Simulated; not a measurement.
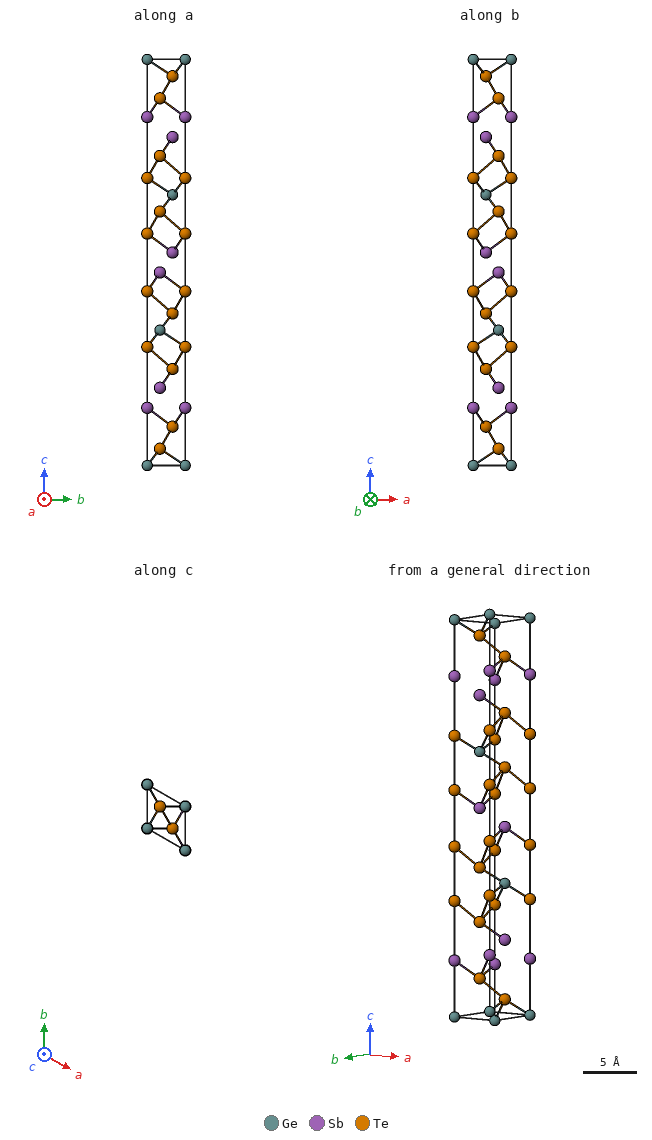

A ball-and-stick rendering, viewed along the a axis, along the b axis, along the c axis and from a general direction. The conventional unit cell is drawn as a box.

Question: Read off the composition.

Answer: GeSb$_{2}$Te$_{4}$. The cell holds 3 Ge, 6 Sb, 12 Te, counting shared atoms by their share.

Question: What are the crystal system and the lattice centring?

Answer: Rhombohedral (trigonal R) lattice; the crystal system is trigonal.

It goes back to a structure listed in the Materials Project. It was relaxed at fixed volume with DFT PBEsol, scalar-relativistic, plane waves, PAW.

The PBEsol fixed-volume relaxation behind this (7 atoms in its input) took 97 s on 2 threads of AMD EPYC 9R45 (Zen 5), with a peak memory of 1.7 GiB. The host was shared, and the program was a development build.
